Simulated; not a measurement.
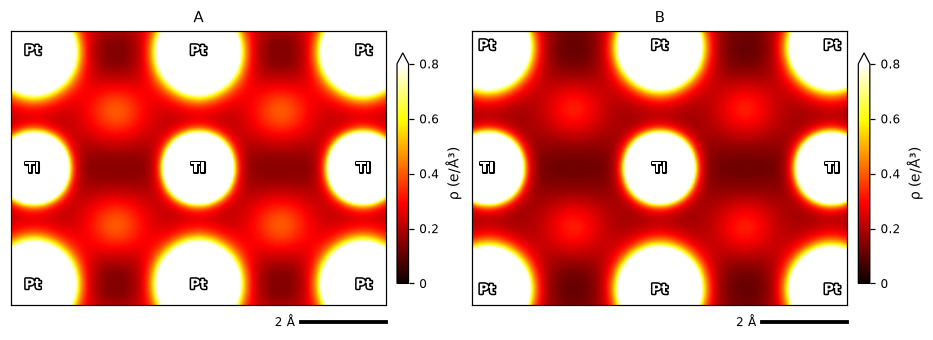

TiPt3. The valence electron density of two cells that differ in size, on the (101) plane of each (indices in the axes of the calculation cell), at one length scale and on one colour scale: B has 16.9 Å³ an atom and A 14.9.

The calculation used an electronic-structure code, DFT PBE, scalar-relativistic, plane waves, PAW.

Core electrons are frozen (PAW), and the valence fields are smoothed inside the atomic spheres.

Question: What changes from the larger cell to the smaller?

Answer: From the larger cell to the smaller, the shortest Ti–Pt contact goes from 2.88 to 2.76 Å, and the density at its midpoint from 0.26 to 0.31 e/Å³; the pressure goes from −18 to 8 GPa.

Cost: of two timed runs behind this (PBE single point; inputs of 4 atoms), the shorter took 9.2 s of wall time and the longer 10 s, on one thread (processor not recorded). The program was a development build.
